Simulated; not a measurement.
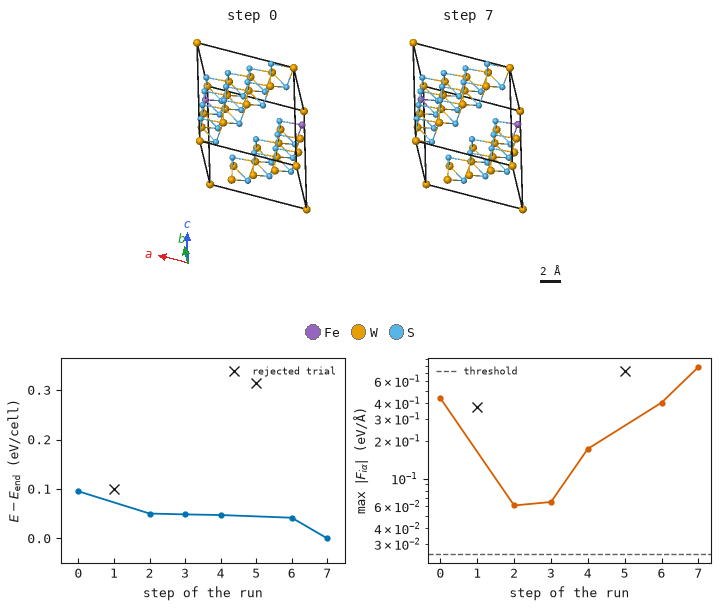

First and last geometry of a relaxation of a defect cell of composition FeW$_{15}$S$_{32}$, with the history of the run. A ball-and-stick model of the cell of the calculation, seen from a free direction.

Case: Fe on a W site (a), charge +0, atoms relaxed at the host's cell.

All numbers below come from DFT PBE, scalar-relativistic, plane waves, PAW. Set-up: plane-wave cutoff 420 eV; k-point mesh 2 × 2 × 2; occupations gaussian; smearing width 0.01 eV; mesh shifted by (0.5, 0.5, 0.5); collinear spin; atoms relaxed in a fixed cell; force threshold 0.025 eV/Å; at most 45 steps.

Question: What do the curves and the structures tell?

Answer: The run was cut off at its time limit before the relaxation converged, so the last structure is only a point on the way. The Fe atom moves most: 0.072 Å along [1 1 1]. By element the largest moves are Fe 0.072 Å, S 0.030 Å, W 0.020 Å. The cell doesn't change. Some distances before and after: Fe–S 2.420 → 2.491 Å, Fe–S 2.420 → 2.370 Å, W–W 3.188 → 3.149 Å, W–W 3.188 → 3.217 Å. Bond angles that change, for instance: S–Fe–S 82.4° → 84.8°. After 5 accepted moves (7 points after the start) the energy has fallen by 95.2 meV per cell of the calculation. Largest force component: 0.44 eV/Å at the start, 0.78 eV/Å at the end. The line search rejected the trial steps at points 1, 5 of the run, counted from 0. The run took 11 min on 4 threads of Intel(R) Xeon(R) Platinum 8375C CPU @ 2.90GHz (Ice Lake) (shared host), peak memory 4.7 GiB.

```csv
step,"E − E(0), meV/atom","largest force component, eV/Å",note
0,0.00,0.4389,
1,0.12,0.3712,rejected
2,-0.94,0.0611,
3,-0.97,0.0651,
4,-1.00,0.1731,
5,4.58,0.7217,rejected
6,-1.11,0.4049,
7,-1.98,0.7790,
```
